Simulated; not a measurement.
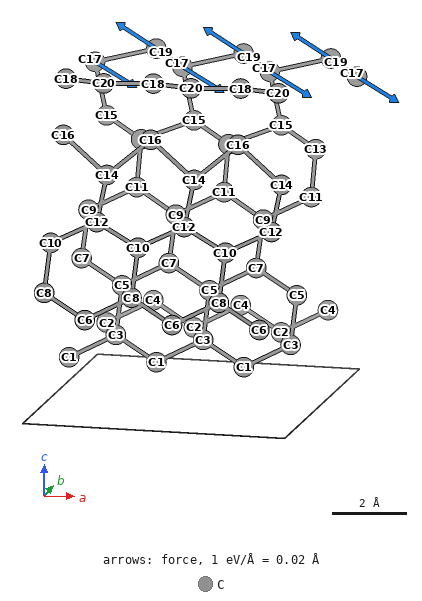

Starting geometry of a slab of composition C (cut from the Fmmm phase) with the computed forces as blue arrows. The picture is a ball-and-stick view of the 3 × 1 repeat of the cell, outlined in the plane, without the vacuum (origin shifted), seen slightly off an axis.

Case: upper atoms moved at random (sigma 0.25 Å), then relaxed. The slab is the (0 1 1) face of C. 8 atoms are held fixed.

These are results of DFT PBEsol, scalar-relativistic, plane waves, PAW, not measurements. (plane-wave cutoff 420 eV; k-point mesh 11 × 3 × 1; occupations gaussian; smearing width 0.05 eV; no spin polarisation; dipole correction; atoms relaxed in a fixed cell; force threshold 0.02 eV/Å; at most 90 steps)

What follows when this structure is relaxed?

Answer. It isn't relaxed: the largest force vector, on C17, is 72.33 eV/Å. The final displacements have little in common with the starting forces (cosine between the two patterns 0.25). The atom that moves furthest is C20 (0.98 Å at 63° to the normal (−c side)). The cell stays as it was. Near-neighbour distances that change, for instance: C17–C19 0.933 → 1.375 Å, C16–C18 1.988 → 2.420 Å, C16–C20 1.850 → 1.468 Å, C17–C19 (another image) 1.728 → 1.375 Å. New near contacts form, among them: C16–C20 (1.85 → 1.47 Å). Among the angles between lasting bonds that change: C15–C17–C19 88.1° → 116.6°, C13–C15–C17 96.0° → 119.5°, C15–C17–C19 138.6° → 116.6°. The energy falls by 16.148 eV per cell of the calculation in 12 geometry steps. The largest force component left free by the constraints goes from 64 to 0.002 eV/Å. The run took 7.7 min on 2 threads of Intel(R) Xeon(R) Platinum 8488C (Sapphire Rapids), on a shared host, peak memory 0.92 GiB.
